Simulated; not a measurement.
Read the following structure.

```
Ti
1.0
     2.95000    0.00000    0.00000
    -1.47500    2.55477    0.00000
     0.00000    0.00000    4.68600
Ti
2
Cartesian
  0.0000 1.7032 1.1715
  1.4750 0.8516 3.5145
```

Work out the structure from the coordinates.

Answer. The element is titanium. The symmetry is that of P6_3/mmc (No. 194), on a primitive hexagonal lattice. The structure is of the kind named hexagonal close-packed (Mg type). The cell holds two atoms. The coordination shell of Ti holds twelve Ti in an anticuboctahedral arrangement at 2.90 to 2.95 Å. The bonds build a three-dimensional framework.

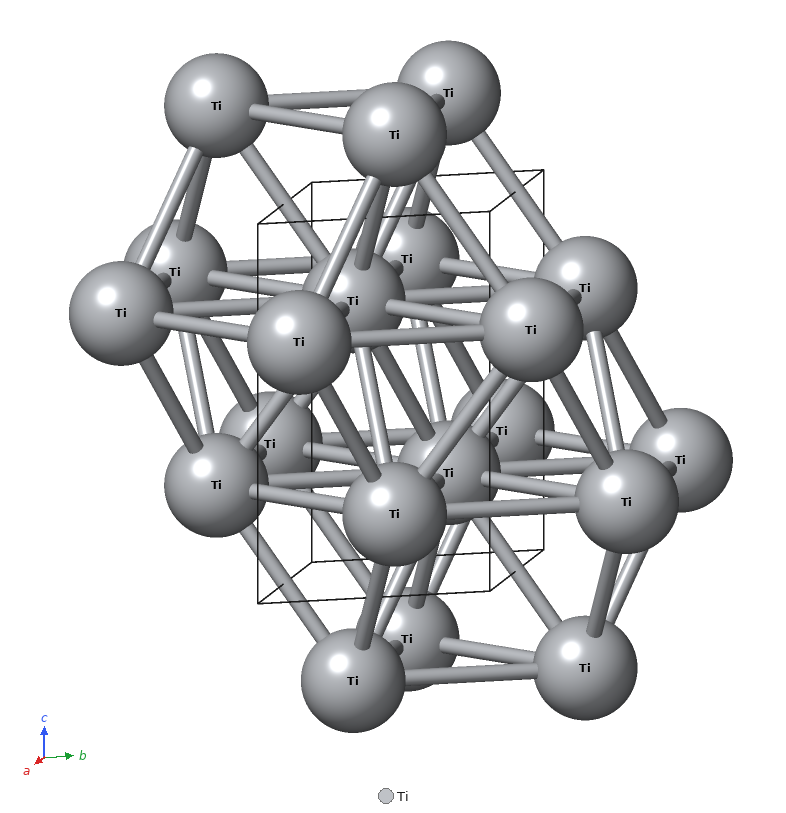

Crystal structure, ball-and-stick style, seen slightly off an axis. The parallelepiped is the conventional unit cell. The bonded neighbours beyond the faces are included. Colours: titanium light grey.

Its origin is a structure based on an entry of the Crystallography Open Database. Earlier steps of the study, as a rule a relaxation of our own, may have changed the cell and positions, so they can lie some per cent off the listed ones. The program was used for an electronic-structure calculation on it.

A run of the PBE single point behind this (2 atoms in its input) took 1.1 s of wall time on one thread of Arm Neoverse V1, with a peak memory of 0.28 GiB. The command was `dft run input.yaml --threads 1 --pin off --max-ram 2560MiB --backend cpu --events-out ev --progress --plain --runs-dir out`. The host was shared with other jobs. The program was a development build.
